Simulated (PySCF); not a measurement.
**Energy of Ge along an even scaling of the cell**

System: Ge (I4₁/amd, 2 atoms in the cell).
Method: Kohn-Sham DFT of a periodic cell in Gaussian orbitals, PBE, DZVP-MOLOPT-SR/GTH-PBE, no spin polarisation (PySCF 2.14.0).

The 7 runs differ only in the geometry, by an even scaling of the cell at fixed fractional positions. The structure derives from a Materials Project entry.

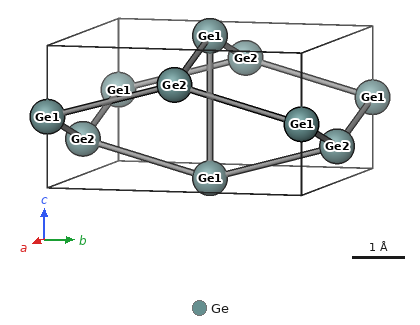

Figure 1. The structure of run 4 (ball-and-stick view of the cell 2 times as large as that of the calculation, set on its symmetry axes, seen slightly off an axis; atoms are numbered from 1 in the order of the input). An atom can appear more than once, as a periodic image.

**Input of run 4**
```python
import json
import numpy as np
from pyscf.pbc import gto, scf, dft, df

cell = gto.Cell()
cell.basis = 'DZVP-MOLOPT-SR-GTH-q4'
cell.pseudo = 'GTH-PBE-q4'
cell.fromfile('Ge.cif')
cell.ke_cutoff = 112  # hartree
cell.exp_to_discard = 0.02
cell.precision = 1e-08
cell.space_group_symmetry = True
cell.symmorphic = False
cell.max_memory = 5040  # MB
cell.verbose = 4
cell.build()

res = {}
kpts = cell.make_kpts([4, 4, 4], space_group_symmetry=True, time_reversal_symmetry=True)
cell.space_group_symmetry = False  # the mesh holds the operations; no search on the supercells of the integral code
mf = dft.KRKS(cell, kpts, xc='pbe')
mf = mf.multigrid_numint()
mf = mf.smearing(sigma=0.00183747, method='fermi')  # hartree
mf.conv_tol = 1e-07
mf.max_cycle = 60

mf.kernel()
res.update(converged=bool(mf.converged), e_tot=mf.e_tot, nelec=cell.nelectron, nao=cell.nao, mesh=list(map(int, cell.mesh)), a=cell.lattice_vectors().tolist(), coords=cell.atom_coords().tolist(),
           mo_energy=[np.real(x).tolist() for x in mf.mo_energy], mo_occ=[np.real(x).tolist() for x in mf.mo_occ])
res.update(e_free=mf.e_free, e_zero=mf.e_zero)
res.update(kpts=kpts.kpts_scaled_ibz.tolist(), weights=kpts.weights_ibz.tolist())
res['parts'] = {k: float(np.real(v)) for k, v in mf.scf_summary.items() if np.isscalar(v)}
json.dump(res, open('results.json', 'w'))
if not mf.converged:
    raise SystemExit('SCF not converged')

print('levels (eV)')
for i, kp in enumerate(res['kpts'][:40]):
    print('k %7.4f %7.4f %7.4f  ' % tuple(kp), ' '.join('%.3f' % (x * 27.211386) for x in res['mo_energy'][i][:9]))

mf = mf.to_khf()  # unfold to the whole mesh
kpts = mf.kpts
# Mulliken populations
dm, s = np.asarray(mf.make_rdm1()), np.asarray(mf.get_ovlp())
sites = cell.aoslice_by_atom()[:, 2:]
tot = np.einsum('kij,kji->i', dm, s).real / len(kpts)
res['mulliken'] = [cell.atom_charge(i) - tot[a0:a1].sum() for i, (a0, a1) in enumerate(sites)]
print('Mulliken charges', np.round(res['mulliken'], 5))

# density on a uniform mesh
grids = dft.gen_grid.UniformGrids(cell)
grids.mesh = [21, 21, 21]
grids.build()
ni = dft.numint.KNumInt()
rho = [ni.get_rho(cell, x, grids, kpts) for x in [dm]]
np.save('rho.npy', np.reshape(rho, (-1, *grids.mesh)))
res['done'] = True
json.dump(res, open('results.json', 'w'))
```

**File Ge.cif of run 4**
```
data_Ge
_cell_length_a 3.89984060
_cell_length_b 3.89984060
_cell_length_c 3.89984060
_cell_angle_alpha 97.37698365
_cell_angle_beta 97.37698365
_cell_angle_gamma 138.00520065
_space_group_name_H-M_alt 'P1'
_space_group_name_Hall 'P 1'
_space_group_IT_number 1
loop_
_space_group_symop_operation_xyz
'x,y,z'
loop_
_atom_site_label
_atom_site_type_symbol
_atom_site_symmetry_multiplicity
_atom_site_Wyckoff_symbol
_atom_site_fract_x
_atom_site_fract_y
_atom_site_fract_z
_atom_site_occupancy
Ge1 Ge 1 a 0.5000000000 0.5000000000 0.0000000000 1
Ge2 Ge 1 a 0.2500000000 0.7500000000 0.5000000000 1
```

Command:
```bash
OMP_NUM_THREADS=4 python -u run.py > log
```

Lattice vectors (Å) and fractional positions of run 4:
```
  -2.574490    2.574490    1.397413
   2.574490   -2.574490    1.397413
   2.574490    2.574490   -1.397413
Ge  0.500000  0.500000  0.000000
Ge  0.250000  0.750000  0.500000
```

Run 3 has the same physical settings and fractional positions; its lattice vectors (Å) are:
```
  -2.557211    2.557211    1.388034
   2.557211   -2.557211    1.388034
   2.557211    2.557211   -1.388034
```

**Results, with one run withheld**

| run | volume per atom (Å³) | free energy per atom, from the lowest run given (meV) |
| --- | --- | --- |
| 1 | 17.413 | 69.49 |
| 2 | 17.783 | 46.76 |
| 3 | 18.154 | ? |
| 4 | 18.524 | 16.06 |
| 5 | 18.895 | 7.12 |
| 6 | 19.265 | 1.89 |
| 7 | 19.636 | 0.00 |

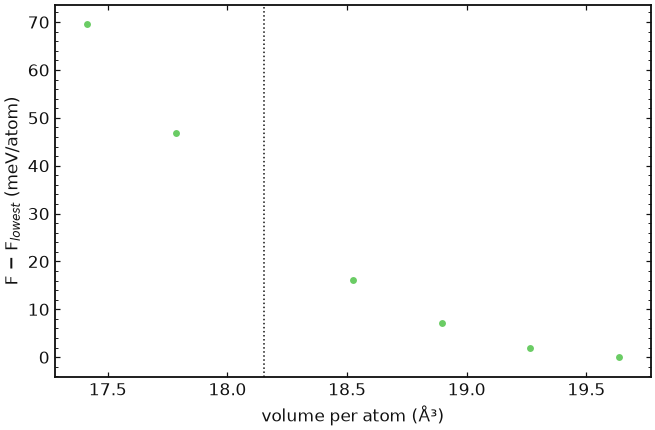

Figure 2. Free energy per atom of the runs given; the dotted line marks run 3.

Estimate the energy of run 3 from the others.

A cubic polynomial in V^(−2/3) (the Birch–Murnaghan form), fitted to the 6 runs given, misses them by at most 0.01 meV per atom. With x = V^(−2/3) − 0.14266 Å⁻², it reads F = 15.055 + 5550.3 x + 5.1687e+05 x² + 1.1145e+06 x³ (meV per atom). At run 3 it gives 29.09 meV per atom, and the run itself gives 29.12. The fit has no minimum inside this range.

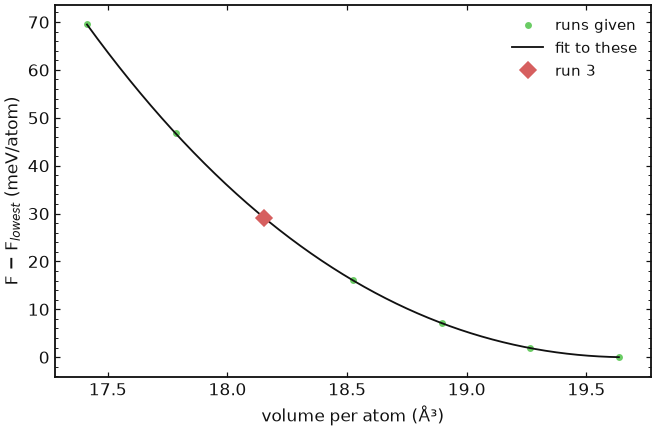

Figure 3. The fit and the withheld run.

**Output, shortened to warnings, some set-up lines, iterations and results (run 3)**
```
k-points in IBZ                         weights
[...]
cycle= 1 E= -7.83513972396338  delta_E= -0.279  |g|= 0.0712  |ddm|=  8.7
cycle= 2 E= -7.83555502634364  delta_E= -0.000415  |g|= 0.00607  |ddm|= 0.489
cycle= 3 E= -7.83555563550278  delta_E= -6.09e-07  |g|= 0.000121  |ddm|= 0.034
cycle= 4 E= -7.83555580696493  delta_E= -1.71e-07  |g|= 2.25e-05  |ddm|= 0.00107
cycle= 5 E= -7.83555577982962  delta_E= 2.71e-08  |g|= 3.14e-08  |ddm|= 0.000167
    sigma = 0.00183747  Optimized mu = 0.296791607968  entropy = 0.150853147828
nelec by numeric integration = 8.000000000116465
    Total E(T) = -7.83555577981496  Free energy = -7.83583296794849  E0 = -7.83569437388172
Extra cycle  E= -7.83555577981496  delta_E= 1.47e-11  |g|= 3.54e-09  |ddm|= 1.57e-07
converged SCF energy = -7.83555577981496
levels (eV)
k  0.0000  0.0000  0.0000   -5.227 4.159 5.792 5.792 12.751 16.011 16.011 16.539 16.785
k  0.5000 -0.0000  0.5000   0.084 1.685 5.551 6.130 6.793 10.704 11.886 13.974 18.941
k  0.5000  0.5000  0.0000   -2.489 -2.489 8.764 8.764 10.164 10.164 16.009 16.009 20.690
k  0.5000  0.5000  0.5000   -0.763 -0.763 2.085 2.085 14.493 14.493 19.517 19.517 23.950
k  0.7500  0.0000  0.2500   -3.720 3.434 5.939 8.784 9.687 10.832 13.601 14.052 16.534
k  0.7500  0.2500  0.0000   -4.544 0.829 6.545 7.842 12.289 13.421 16.312 16.326 16.579
k  0.7500  0.2500  0.5000   -1.868 -1.868 4.599 4.599 14.724 14.724 15.915 15.915 22.484
k  0.7500  0.2500  0.7500   -3.863 0.618 3.414 8.053 12.126 15.590 15.694 17.315 18.405
k  0.7500  0.5000  0.5000   -1.068 0.674 3.621 5.242 6.972 13.456 16.496 17.075 22.370
k  0.7500  0.5000  0.7500   -2.349 0.307 6.447 7.896 9.618 10.813 12.504 14.803 19.249
k  0.7500  0.7500  0.2500   -0.681 4.070 4.740 6.462 6.462 9.052 12.275 12.275 19.475
k  0.7500  0.7500  0.5000   -0.099 2.706 3.609 6.097 8.909 9.472 13.152 13.332 18.320
k  0.7500  0.7500  0.7500   1.279 1.279 3.705 3.705 12.515 12.515 13.268 13.268 17.566
Mulliken charges [-0. -0.]
```

Notes: Points of doubt noted for this run: coarse mesh. The k-point mesh is coarse for a cell of this size, so the results may not be converged.

Run times: 7 timed runs behind this (inputs of 2 atoms) needed 65 to 82 s of wall time each (median 78 s), on 4 threads of Arm Neoverse V1. The hosts were shared with other jobs.
